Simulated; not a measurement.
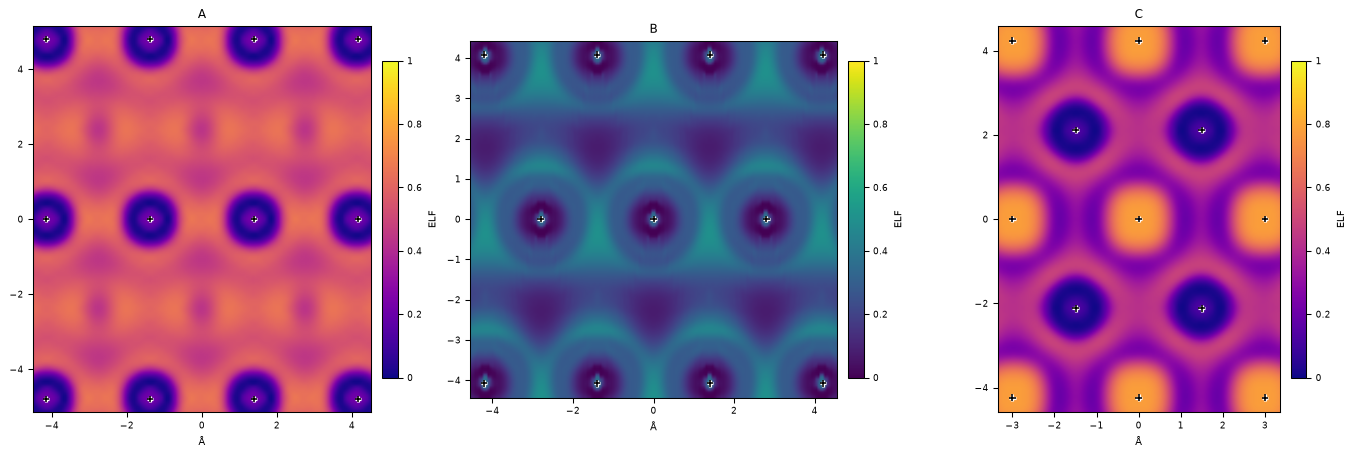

The ELF of 3 systems, each on a plane through atoms (crosses mark nuclei in the plane).

Computed with an electronic-structure code, Kohn-Sham DFT of a periodic cell, PBE0, built-in PAW.

System 1: Al, the (010) plane of the conventional cell. Space group P6₃/mmc; a structure from a database of computed crystals, not necessarily the ambient phase; computed pressure about 3 GPa in this cell.

```yaml
crystal:
  lattice:
    - [2.77444, 0.00000, 0.00000]
    - [-1.38722, 2.40274, 0.00000]
    - [0.00000, 0.00000, 4.80107]
  atoms:
    - { symbol: Al, position: [0.33333, 0.66667, 0.25000] }
    - { symbol: Al, position: [0.66667, 0.33333, 0.75000] }
```

System 2: Ga, the (001) plane of the conventional cell. Space group C2/c; not relaxed (largest force 0.4 eV/Å); computed pressure about −3 GPa in this cell.

System 3: AlRh, the (11̄0) plane of the conventional cell. Space group Pm-3m; a structure from a database of computed crystals, not necessarily the ambient phase; computed pressure about −3 GPa in this cell.

```
Rh Al
1.0
     2.99704    0.00000    0.00000
     0.00000    2.99704    0.00000
     0.00000    0.00000    2.99704
Rh Al
1 1
Direct
  0.50000 0.50000 0.50000
  0.00000 0.00000 0.00000
```

Match each panel to its system.

Panel A is system 1, Al: the plane holds Al. Al–Al (2.77 Å): the ELF peaks at about 0.65 between the atoms. Panel B is system 2, Ga: the plane holds Ga. Ga–Ga (2.80 Å): the ELF is about 0.50 at the midpoint. Panel C is system 3, AlRh: the plane holds Rh and Al. Al–Rh (2.60 Å): the ELF is about 0.35 at the midpoint (no shared electron pair shows on this line).

Time and hardware: 3 timed runs behind this (PBE0 single point; inputs of 2 atoms) needed 29 s to 2.7 min of wall time each, on 2 threads of Intel Xeon at 2.5 GHz (Skylake/Cascade Lake). Launch command: `dft run input.yaml --threads 2 --pin off --max-ram 5632MiB --backend cpu --events-out ev --progress --plain --runs-dir out`. The hosts were shared, so the times are rough. The program was a development build.
